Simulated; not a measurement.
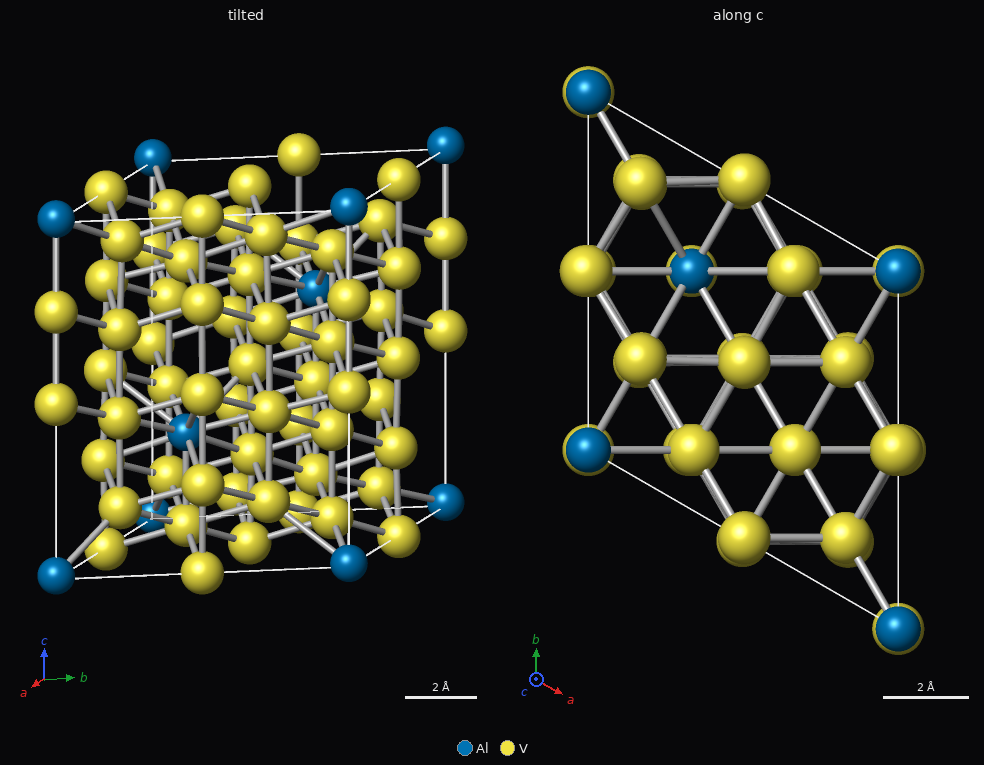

An orthographic ball-and-stick view of the structure, slightly off an axis and along the c axis. The conventional unit cell is outlined; an atom on or near a face, edge or corner is repeated at each equivalent position.

Size of the cell: a = 8.48 Å, b = 8.48 Å, c = 10.38 Å, α = 90.00°, β = 90.00°, γ = 120.00°.

The composition is AlV₁₄.

**To which lattice type does it belong?**

Rhombohedral (trigonal R) lattice; the crystal system is trigonal.

**What does the coordination shell of Al look like?**

Each Al has ten V at about 2.6 to 2.9 Å. Some metal-metal contacts may not be counted.

**What extended units do the bonds make?**

The bonds build a three-dimensional framework.

The structure was taken from a measured structure from the Crystallography Open Database, repeated into a supercell with a point defect put in. The atoms were relaxed in a fixed cell with the program, DFT PBE, scalar-relativistic, plane waves, PAW.

The PBE relaxation behind this (15 atoms in its input) took 55 s on 4 threads of Intel Xeon at 2.7 GHz, with a peak memory of 0.86 GiB. The host was shared, so the time is rough. The program was a development build.
